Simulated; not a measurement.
```yaml
crystal:
  lattice:
    - [-4.43865, 4.43865, 4.43865]
    - [4.43865, -4.43865, 4.43865]
    - [4.43865, 4.43865, -4.43865]
  atoms:
    - { symbol: Al, position: [0.73247, 0.73247, 0.48487] }
    - { symbol: Al, position: [0.24760, 0.24760, 0.51513] }
    - { symbol: Al, position: [0.25240, 0.76753, 0.00000] }
    - { symbol: Al, position: [0.76753, 0.25240, 0.00000] }
    - { symbol: Al, position: [0.75000, 0.49593, 0.74593] }
    - { symbol: Al, position: [0.25000, 0.00594, 0.75594] }
    - { symbol: Al, position: [0.25000, 0.49406, 0.24406] }
    - { symbol: Al, position: [0.75000, 0.00407, 0.25407] }
    - { symbol: Al, position: [0.49406, 0.25000, 0.24406] }
    - { symbol: Al, position: [0.00407, 0.75000, 0.25407] }
    - { symbol: Al, position: [0.00594, 0.25000, 0.75594] }
    - { symbol: Al, position: [0.49593, 0.75000, 0.74593] }
    - { symbol: Ga, position: [0.00000, 0.50000, 0.50000] }
    - { symbol: Ga, position: [0.50000, 0.00000, 0.50000] }
    - { symbol: Ga, position: [0.51301, 0.51301, 0.00000] }
    - { symbol: Ga, position: [0.98699, 0.98699, 0.00000] }
    - { symbol: N, position: [0.50264, 0.50264, 0.74203] }
    - { symbol: N, position: [0.97161, 0.97161, 0.72690] }
    - { symbol: N, position: [0.00699, 0.50108, 0.24641] }
    - { symbol: N, position: [0.50108, 0.00699, 0.24641] }
    - { symbol: N, position: [0.49301, 0.73943, 0.49409] }
    - { symbol: N, position: [0.99892, 0.24533, 0.50591] }
    - { symbol: N, position: [0.99736, 0.73939, 0.00000] }
    - { symbol: N, position: [0.52839, 0.25528, 0.00000] }
    - { symbol: N, position: [0.73943, 0.49301, 0.49409] }
    - { symbol: N, position: [0.24533, 0.99892, 0.50591] }
    - { symbol: N, position: [0.25528, 0.52839, 0.00000] }
    - { symbol: N, position: [0.73939, 0.99736, 0.00000] }
    - { symbol: N, position: [0.24472, 0.24472, 0.27310] }
    - { symbol: N, position: [0.76061, 0.76061, 0.25797] }
    - { symbol: N, position: [0.76057, 0.25467, 0.75359] }
    - { symbol: N, position: [0.25467, 0.76057, 0.75359] }
    - { symbol: C, position: [0.25000, 0.25000, 0.00000] }
```

The calculation used DFT PBE, scalar-relativistic, plane waves, PAW.

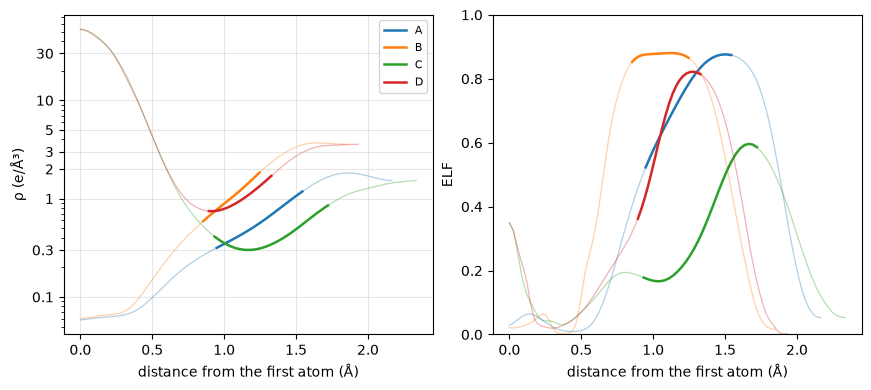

Al$_{12}$Ga$_{4}$CN$_{16}$ (cell with a defect). Valence pseudo-density and electron localisation function along straight lines between neighbouring atoms. Thin, pale parts lie inside the atomic spheres.

Core electrons are frozen (PAW), and the valence fields are smoothed inside the atomic spheres.

Which curve belongs to which contact (Al–C, Al–N, Ga–C and Ga–N)? The first atom named is at distance zero.

Answer. Curve A: Al–C (2.17 Å): ρ is about 0.4 e/Å³ halfway; the ELF peaks at about 0.90 in the valence shell of C, 0.7 Å from its nucleus, and is about 0.65 at the midpoint. Curve B: Al–N (1.85 Å): ρ is about 0.72 e/Å³ halfway; the ELF peaks at about 0.90 in the valence shell of N, 0.7 Å from its nucleus, and is about 0.85 at the midpoint. Curve C: Ga–C (2.33 Å): the density is about 0.3 e/Å³ at the midpoint; the ELF peaks at about 0.60 in the valence shell of C, 0.7 Å from its nucleus, and drops to about 0.15 between the two atoms: no localised pair shows between them. Curve D: Ga–N (1.93 Å): the density is about 0.76 e/Å³ at the midpoint; the ELF peaks at about 0.80 in the valence shell of N, 0.7 Å from its nucleus, and is about 0.45 at the midpoint.

Cost: the PBE relaxation behind this (33 atoms in its input) took 39 s of wall time on 4 threads of Arm Neoverse V1, with a peak memory of 0.94 GiB. Command: `dft run input.yaml --threads 4 --pin off --max-ram 10240MiB --backend cpu --events-out ev --progress --plain --runs-dir out`. The host was shared, so the time is rough. The program was a development build.
